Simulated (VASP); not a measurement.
Here is a crystal structure:

```
CELL_PARAMETERS angstrom
4.40257 0.00000 0.00000
0.00000 8.02509 0.00000
0.00000 0.00000 7.59621
ATOMIC_POSITIONS crystal
Cd 0.00000 0.16866 0.99685
Cd 0.50000 0.33134 0.49685
Te 0.50000 0.34257 0.12815
Te 0.00000 0.15743 0.62815
Cd 0.50000 0.66866 0.99685
Cd 0.00000 0.83134 0.49685
Te 0.00000 0.84257 0.12815
Te 0.50000 0.65743 0.62815
```

Q: Give a crystallographic description of this input.

A: Its composition is CdTe. It is base-centred orthorhombic, space group Cmc2_1 (No. 36). The cell comprises 4 formula units: 4 Cd, 4 Te. Around each Cd lie four Te in a tetrahedral arrangement at 2.79 to 2.80 Å. Te is surrounded by four Cd in a tetrahedral arrangement at 2.79 to 2.80 Å. The bonds build a three-dimensional framework.

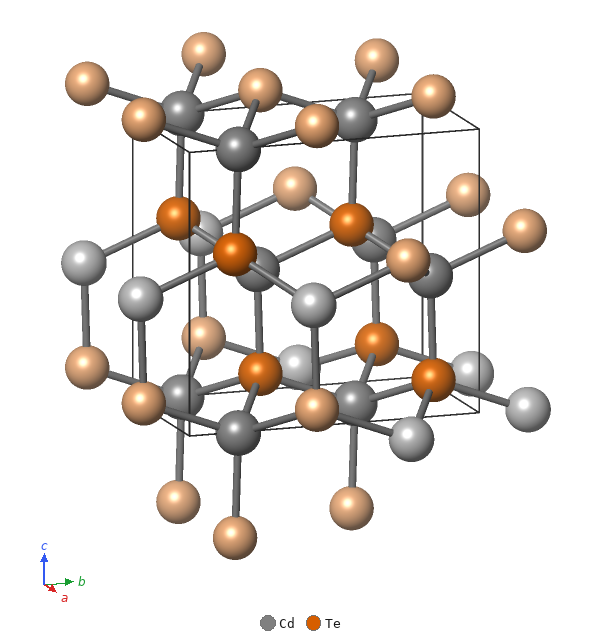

Drawn in the ball-and-stick manner and seen slightly off an axis. The conventional unit cell is drawn as a box. The bonded neighbours beyond the faces are included, in fainter colours.

The structure comes from a structure listed in the Materials Project. The cell was then strained or its atoms displaced on purpose. A calculation with VASP used it as input.

Run time: the PBE single point behind this (4 atoms in its input) took 2.6 min (wall time) on one MPI rank of Intel Xeon Platinum 8488C. The command was `mpirun -np 1 vasp_std`. The host was shared with other jobs.
